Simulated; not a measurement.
The calculation's input:

```
crystal:
  lattice:
    - [4.8677751225, 0.0, 0.0]
    - [0.0, 4.8677751225, 0.0]
    - [0.0, 0.0, 3.2571944036]
  atoms:
    - { symbol: Zr, position: [0.0, 0.0, 0.0] }
    - { symbol: Zr, position: [0.5, 0.5, 0.5] }
    - { symbol: O, position: [0.6942328479, 0.3057671521, 0.0] }
    - { symbol: O, position: [0.1942328479, 0.1942328479, 0.5] }
    - { symbol: O, position: [0.8057671521, 0.8057671521, 0.5] }
    - { symbol: O, position: [0.3057671521, 0.6942328479, 0.0] }
kpoints:
  mp_grid: { grid: [6, 6, 8] }
  band_path:
    path:
      - [0.0, 0.0, 0.0]
      - [0.0, 0.5, 0.0]
      - [0.5, 0.5, 0.0]
      - [0.0, 0.0, 0.5]
      - [0.0, 0.5, 0.5]
      - [0.5, 0.5, 0.5]
    npoints: 1
hamiltonian:
  xc: r2scan
scf:
  occupations: { method: fixed }
  n_extra_bands: 5
output:
  forces: true
  stress: true
  eigenvalues: true
  write_density: true
  write_potential: true
  elf: true
  volumetric_format: npy
```

Command:

```sh
dft run input.yaml --threads 4 --pin off --max-ram 4608MiB --backend cpu --events-out ev --progress --plain --runs-dir out
```

Below, planes, directions and counts refer to the conventional cell (a = 4.87 Å, b = 4.87 Å, c = 3.26 Å, α = 90.00°, β = 90.00°, γ = 90.00°).

Space group P4₂/mnm; a cell that goes back to a database of computed crystals (as listed there, or changed since), not necessarily the ambient phase; started from the database structure prototype, which need not be the ambient phase.

Theory: DFT, r2SCAN, plane waves, PAW.

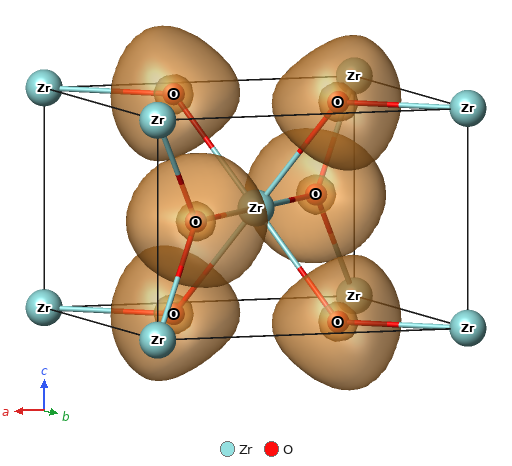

ZrO2. Isosurface of the electron localisation function at 0.6 (orange), seen at an oblique angle. Only the valence region is drawn (cores and ρ < 0.01 e/Å³ removed). Sticks mark near contacts.

In a PAW calculation such maps are meaningful between the atoms, not at the nuclei.

What do the ELF domains correspond to?

Answer. The surface consists of four regions wrapped around O (the valence shell of each), counted in one cell of 6 atoms. Any copies at cell faces, edges or corners count once. Profiles from the grid: Zr–O (2.10 Å): the ELF peaks at about 0.85 in the valence shell of O, 0.6 Å from its nucleus, and drops to about 0.20 between the two atoms (no shared electron pair shows on this line).

Metal or insulator at this level of theory?

Answer. It is gapped, with a Kohn–Sham gap of 4.1 eV at the computed k-points (the band edges may lie off the mesh, which would make the gap smaller).

The r2SCAN single point behind this (6 atoms in its input) took 5.4 s (wall time) on 4 threads of Arm Neoverse V2, with a peak memory of 0.55 GiB. The host was shared, so the time is rough. The program was a development build.
